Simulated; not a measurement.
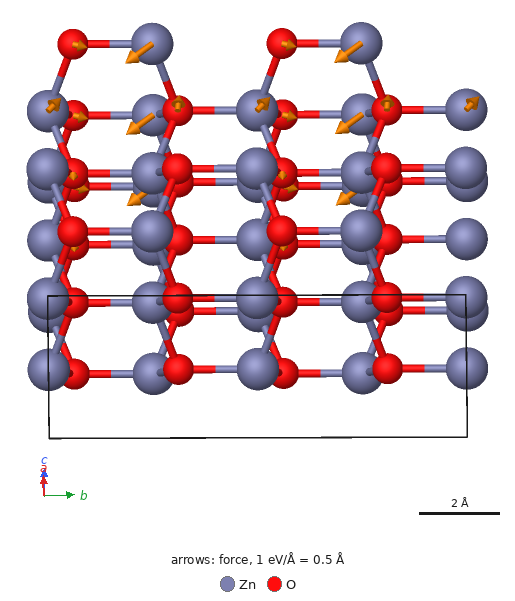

Starting geometry of a slab of composition ZnO (cut from the P6_3mc phase) with the computed forces as orange arrows. Style: ball-and-stick. Shown: the 1 × 2 repeat of the cell, outlined in the plane, without the vacuum (origin shifted), from a free direction.

Case: clean slab, lower planes held. The slab is the (1 0 0) face of ZnO. 12 atoms are held fixed.

Computed with an electronic-structure code, DFT PBE, scalar-relativistic, plane waves, PAW. Settings: plane-wave cutoff 420 eV; k-point mesh 3 × 3 × 1; occupations gaussian; smearing width 0.05 eV; no spin polarisation; dipole correction; atoms relaxed in a fixed cell; force threshold 0.03 eV/Å; at most 70 steps.

Is this structure relaxed? If not, where do the atoms go?

It isn't relaxed: the largest force vector, on Zn atoms, is 1.82 eV/Å. The final displacements follow the starting forces only in part (cosine between the two patterns 0.71). Over 5 geometry steps the energy falls by 0.755 eV per cell of the calculation. The largest force component left free by the constraints goes from 1.4 to 0.023 eV/Å. The largest moves, 0.42 Å, are those of Zn atoms. By element the largest moves are Zn 0.42 Å, O 0.07 Å. The cell doesn't change. Near-neighbour distances that change, for instance: O–Zn 2.007 → 1.863 Å, O–Zn 1.999 → 2.103 Å, O–Zn 1.999 → 1.931 Å, O–Zn 1.999 → 2.061 Å. Among the angles between lasting bonds that change: Zn–O–Zn 110.3° → 99.0°, O–Zn–O 108.7° → 118.6°, Zn–O–Zn 108.7° → 114.7°.

A run of the PBE relaxation behind this (24 atoms in its input) took 99 s of wall time on 4 threads of Arm Neoverse V2, with a peak memory of 1.9 GiB. Launch command: `dft run input.yaml --threads 4 --pin off --max-ram 10240MiB --backend cpu --events-out ev --progress --plain --runs-dir out`. The host was shared, and the program was a development build.
